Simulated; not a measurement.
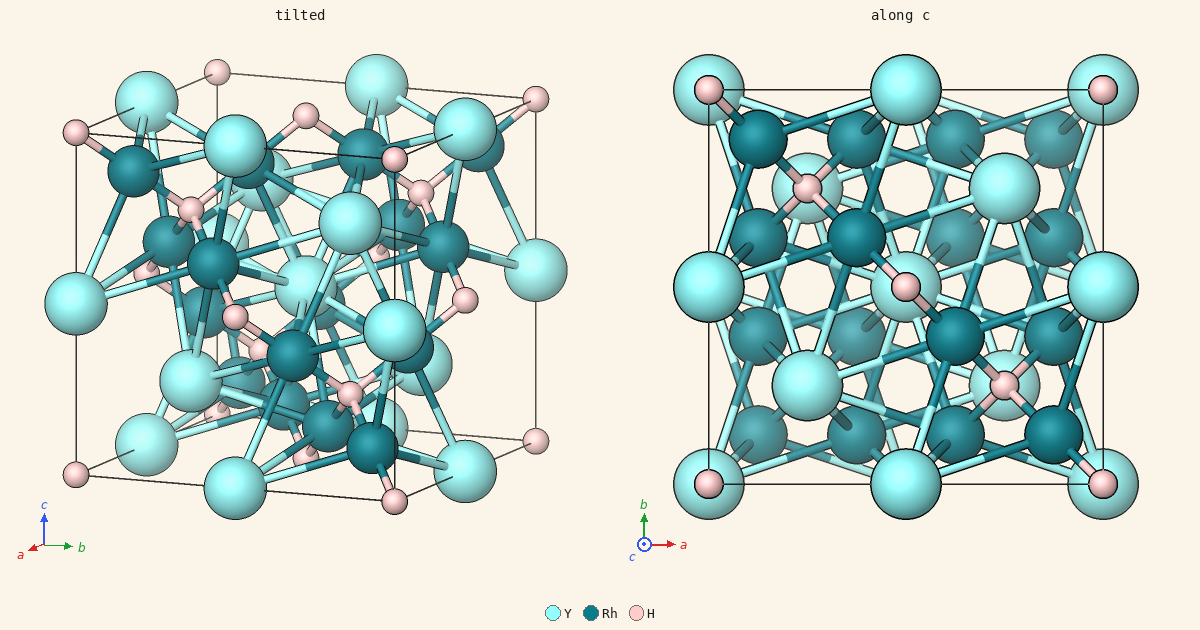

Drawn in the ball-and-stick manner and seen slightly off an axis and along the c axis. The frame is the conventional unit cell; atoms at its boundary are shown with their periodic copies. Cell: a = 7.841 Å, b = 7.841 Å, c = 7.841 Å, α = 90.00°, β = 90.00°, γ = 90.00°.

In words:

The material is YHRh2. The atoms follow space group Fd-3m (No. 227); the Bravais lattice is face-centred cubic. In the cell are 8 Y, 8 H, 16 Rh, which makes 8 formula units. The coordination shell of Y holds twelve Rh at about 3.3 Å. H bonds to four Rh in a tetrahedral arrangement at about 1.7 Å. Some metal-metal contacts may not be counted. The bonds build a three-dimensional framework.

Its origin is a structure based on an entry of the Crystallography Open Database. The geometry comes from a coarse first relaxation with the program, DFT PBE, scalar-relativistic, plane waves, PAW.

Run time: the PBE cell relaxation behind this (8 atoms in its input) took 7 s on 2 threads of Arm Neoverse V2, with a peak memory of 0.44 GiB. The host was shared with other jobs. The program was a development build.
